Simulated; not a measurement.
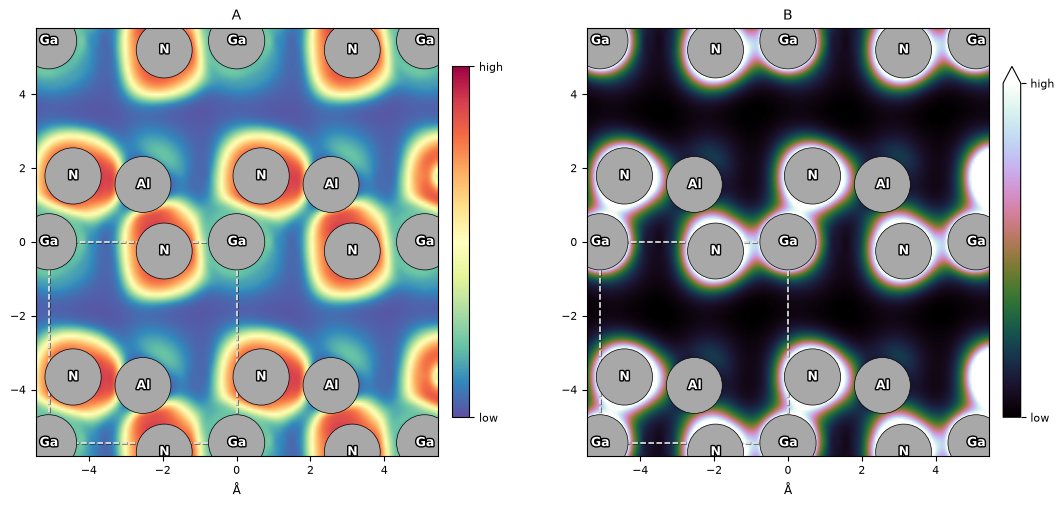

AlGaN$_{2}$: 2 fields on the (110) plane of the conventional cell, with unlabelled colour scales. Grey discs cover the atomic cores.

Space group P1; a cell that goes back to a database of computed crystals (as listed there, or changed since), not necessarily the ambient phase; not relaxed (largest force 1.0 eV/Å).

These are results of DFT r2SCAN, scalar-relativistic, plane waves, PAW, not measurements.

Q: The panels show electron localisation function and valence pseudo-density in some order. Assign them.

A: Panel A: electron localisation function. Panel B: valence pseudo-density. From the grid: Al–N (1.89 Å): the density is about 0.7 e/Å³ at the midpoint; the ELF peaks at about 0.90 between the atoms, as expected for a polar covalent bond. Ga–N (1.90 Å): the density is about 0.81 e/Å³ at the midpoint; the ELF peaks at about 0.85 in the valence shell of N, 0.7 Å from its nucleus, and is about 0.50 at the midpoint.

The r2SCAN single point behind this (4 atoms in its input) took 33 s of wall time on 2 threads of Arm Neoverse V2, with a peak memory of 0.76 GiB. The host was shared, so the time is rough. The program was a development build.
